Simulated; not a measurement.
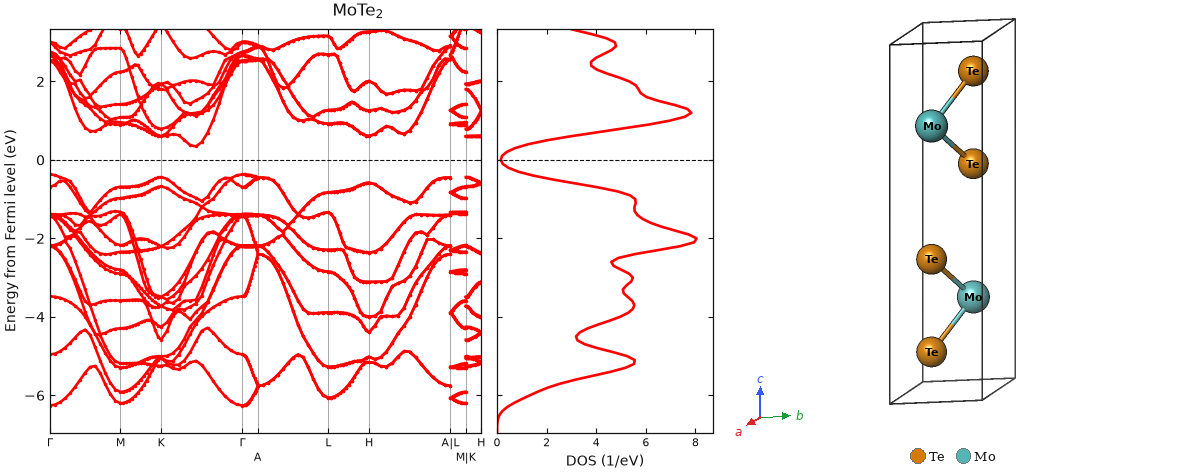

Band structure and density of states, beside the structure. Energies are counted from the Fermi level. The DOS curve is built from the levels of the k mesh with Gaussians 0.55 eV wide, which also blur the band edges; ripples of that width can come from the mesh.

Input of the run:

```yaml
crystal:
  lattice:
    - [3.5182, 0.0, 0.0]
    - [-1.7591, 3.0468505756, 0.0]
    - [0.0, 0.0, 13.9736]
  atoms:
    - { symbol: Te, position: [0.6666666667, 0.3333333333, 0.379] }
    - { symbol: Te, position: [0.3333333333, 0.6666666667, 0.879] }
    - { symbol: Te, position: [0.6666666667, 0.3333333333, 0.121] }
    - { symbol: Te, position: [0.3333333333, 0.6666666667, 0.621] }
    - { symbol: Mo, position: [0.6666666667, 0.3333333333, 0.75] }
    - { symbol: Mo, position: [0.3333333333, 0.6666666667, 0.25] }
hamiltonian:
  xc: pbe
  pseudopotentials: { kind: paw }
kpoints:
  mp_grid: { grid: [9, 9, 2] }
  band_path:
    path:
      - [[0.0, 0.0, 0.0], [0.5, 0.0, 0.0], [0.3333333333, 0.3333333333, 0.0], [0.0, 0.0, 0.0], [0.0, 0.0, 0.5], [0.5, 0.0, 0.5], [0.3333333333, 0.3333333333, 0.5], [0.0, 0.0, 0.5]]
      - [[0.5, 0.0, 0.5], [0.5, 0.0, 0.0]]
      - [[0.3333333333, 0.3333333333, 0.0], [0.3333333333, 0.3333333333, 0.5]]
    npoints: 14
scf:
  occupations: { method: fermi_dirac, width: 0.05 }
  n_extra_bands: 15
output:
  forces: true
  stress: true
  eigenvalues: true
  fatbands: false
```

System: MoTe2, space group P6_3/mmc (No. 194), 6 atoms in the cell.

Computed with an electronic-structure code: PBE, built-in PAW, no spin polarisation, no spin-orbit coupling, 9×9×2 k mesh, 420 eV cutoff, Fermi-Dirac smearing of 0.05 eV.

### What does the band structure say about the gap?

The material is gapped. The gap along this path is 0.71 eV and indirect, from the valence-band top at Γ to the conduction-band bottom between K and Γ; the smallest direct gap is 1.04 eV, at K. At K the top valence band lies only 0.07 eV lower.

### How many bands meet at the valence-band top?

The top valence level at Γ is a single band, not degenerate (spin aside).

### How much do the top valence band and the lowest conduction band disperse along the path?

The top valence band spans 1.0 eV and the lowest conduction band 2.2 eV.

### Where is the tallest peak of the filled states in the window?

Within the window shown, the tallest peak of the filled states lies 1.6 eV under the valence-band top, at about 8 states per eV and cell.

### What are the direct gaps at A, L and M?

The direct gaps are 3.02 eV at A, 1.75 eV at L and 1.58 eV at M.

Spin-orbit coupling is left out, which matters for Te and Mo. LDA, GGA and most meta-GGA functionals understate gaps.

The PBE band structure behind this (6 atoms in its input) needed 41 s of wall time on 2 threads of Intel Xeon at 2.5 GHz (Skylake/Cascade Lake). The command was `dft run input.yaml --threads 2 --pin off --max-ram 5632MiB --backend cpu --events-out ev --progress --plain --runs-dir out`. The host was shared, so the time is rough. The program was a development build.
